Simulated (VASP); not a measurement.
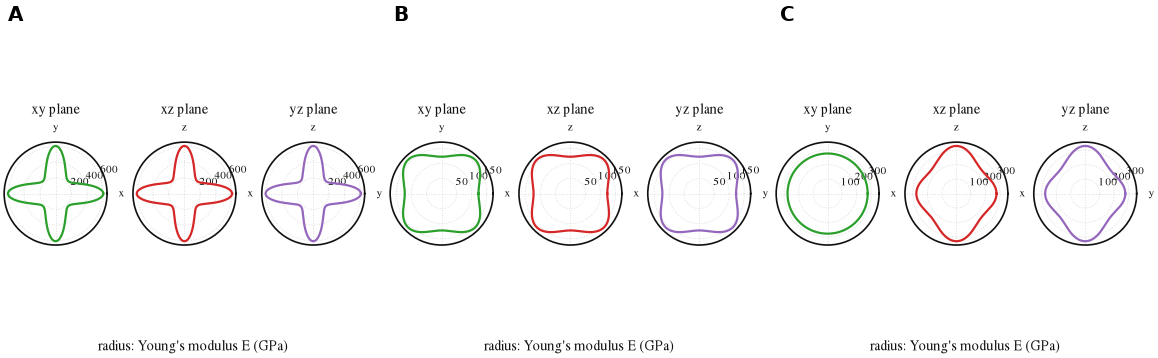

Each panel shows the Young's modulus as a function of direction in the xy, xz and yz planes for one of these solids: GaN, P6_3mc (No. 186), 11.8 Å³/atom; Si, Fd-3m (No. 227), 20.4 Å³/atom; WO₃, Pm-3m (No. 221), 14.1 Å³/atom.

Calculation (VASP 6.6.1): plane-wave DFT, no spin polarisation; elastic constants in Voigt order on the axes of the given cell. Level: PBE.

Question: Which panel belongs to which solid?

Answer: A is WO₃ (E along x, y, z: 604, 604, 604 GPa); B is Si (E along x, y, z: 122, 122, 122 GPa); C is GaN (E along x, y, z: 276, 276, 328 GPa).

For WO₃, limits of the calculation: imaginary modes.

Timing: 3 timed runs behind this (PBE elastic-constant; inputs of 2 to 4 atoms) needed 3.5 to 13 min of wall time each, on one MPI rank of various AMD EPYC and Intel Xeon processors. The hosts were shared with other jobs.
